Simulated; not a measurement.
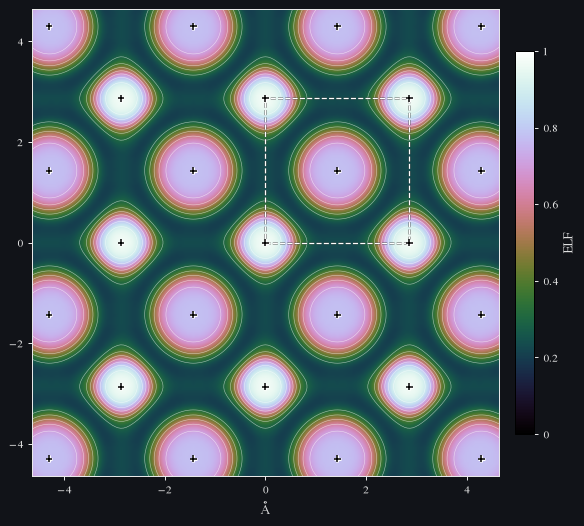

The electron localisation function on a plane through atoms (crosses mark nuclei in the plane).

Computed with an electronic-structure code, DFT PBEsol, scalar-relativistic, plane waves, PAW.

Candidates:
A. TiH, a = 2.87 Å, b = 2.87 Å, c = 4.12 Å, α = 90.00°, β = 90.00°, γ = 90.00°. Space group I4/mmm; a structure from a database of computed crystals, not necessarily the ambient phase; changed on purpose from its base cell (strain -0.030 along x and y, -0.015 along z, atoms carried along); computed pressure about 8 GPa in this cell; computed without spin polarisation.
B. HRh, a = 2.86 Å, b = 2.86 Å, c = 3.92 Å, α = 90.00°, β = 90.00°, γ = 90.00°. Space group I4/mmm; a structure from a database of computed crystals, not necessarily the ambient phase; changed on purpose from its base cell (biaxial strain in the a-b plane, c and atoms relaxed: +1.5 %); computed pressure about −3 GPa in this cell; computed without spin polarisation.
C. ZrCl₂, a = 3.36 Å, b = 3.36 Å, c = 20.55 Å, α = 90.00°, β = 90.00°, γ = 120.00°. Space group R3m.

Question: Which system is this?

Answer: Candidate B: HRh on the (001) plane of the conventional cell, which holds H and Rh. Rh–H (2.02 Å): the ELF climbs to about 0.95 towards the hydrogen.

Wall times: PBEsol single point (2 atoms), 16 s; PBEsol cell relaxation (2 runs, 3 to 4 atoms), 58 s to 3.1 min each. They ran on one thread of Arm Neoverse N1 (where recorded). The times give a sense of scale, and aren't a controlled comparison. Some hosts were shared, and the program was a development build.
